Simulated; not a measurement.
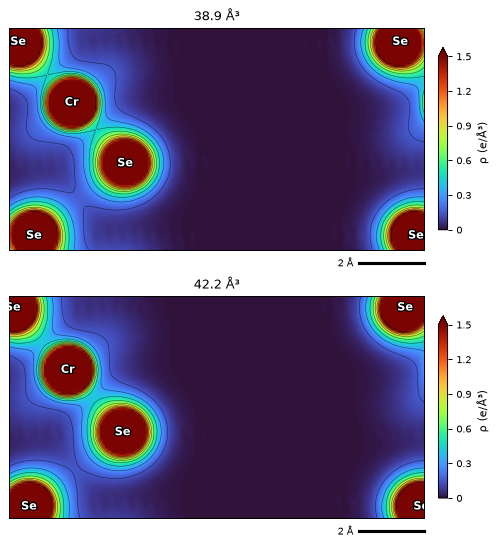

CrSe$_{2}$. The valence charge density (pseudo) of cells scaled evenly to different volumes (given per atom above each panel), on the (11̄0) plane of each (indices in the axes of the cell below), at one length scale and on one colour scale.

A structure from a database of computed crystals, not necessarily the ambient phase; spin-polarised.

All numbers below come from Kohn-Sham DFT of a periodic cell, PBE, built-in PAW.

The largest cell:

```
Se Cr
1.0
     3.03560   -1.75164    0.00000
     3.03560    1.75164    0.00000
    -0.96625    0.00000   11.89210
Se Cr
2 1
Direct
  0.31327 0.31327 0.87295
  0.68673 0.68673 0.12705
  0.00000 0.00000 0.00000
```

| volume (Å³/atom) | Cr–Se contact in the plane (Å) | ρ at its midpoint (e/Å³) | pressure (GPa) | largest moment (μB) | 
| --- | --- | --- | --- | --- |
| 38.91 | 2.460 | 0.478 | 1.7 | 2.31 | 
| 39.72 | 2.477 | ? | ? | ? | 
| 42.16 | 2.526 | 0.430 | −1.5 | 2.45 | 

Estimate the missing row, and compare with the calculation.

Over the known rows ln ρ falls by 1.60 per Å of Cr–Se distance (the line through the two), which gives 0.465 e/Å³ at 2.477 Å; the calculation gives 0.465 e/Å³. For the pressure, a straight line in volume between the neighbouring rows gives 0.9 GPa; the calculation gives 0.7. For the largest moment, a straight line in volume between the neighbouring rows gives 2.34 μB; the calculation gives 2.35.

Time and hardware: 3 timed runs behind this (PBE single point; inputs of 3 atoms) took 16 to 17 s of wall time each, on 2 threads of Arm Neoverse V2. Launch command: `dft run input.yaml --threads 2 --pin off --max-ram 5632MiB --backend cpu --events-out ev --progress --plain --runs-dir out`. The hosts were shared, so the times are rough. The program was a development build.
